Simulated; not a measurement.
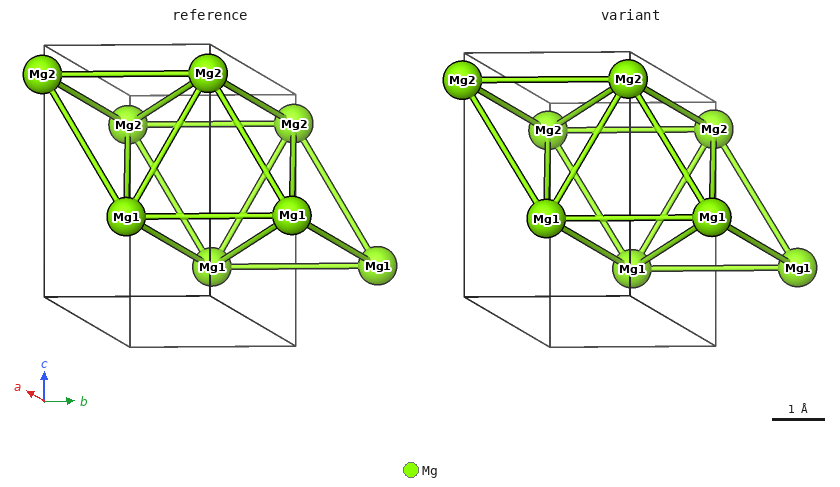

Left: a symmetric starting cell of Mg. Right: the same structure after one change, at the same scale. A ball-and-stick model of the cell of the calculation, repeated 2 × 2 × 1 with one cell outlined, seen from a free direction.

Computed with DFT PBE, scalar-relativistic, plane waves, PAW. Settings: plane-wave cutoff 420 eV; k-point mesh 15 × 15 × 8; occupations gaussian; smearing width 0.1 eV; no spin polarisation.

Question: Which change leads from the left to the right?

Answer: The cell is strained by −3.0 % along c and none across it (volume −3.0 %), the atoms keeping their fractional coordinates. No relaxation follows. The starting cell wasn't computed here and needn't be at equilibrium, so the pressure needn't be due to the change alone.

Question: What does the change do?

Answer: Near-neighbour distances before and after: Mg–Mg 3.197 → 3.133 Å. The space group stays P6_3/mmc (No. 194). The pressure is 0.7 GPa (not all of it need come from the change, since the unchanged cell can be under pressure at this level too). The principal stresses (compression positive) are 1.2 GPa along c and 0.4 GPa across it. All forces vanish by symmetry.

Timing: the PBE single point behind this (2 atoms in its input) took 4.5 s of wall time on one thread (processor not recorded). The program was a development build.
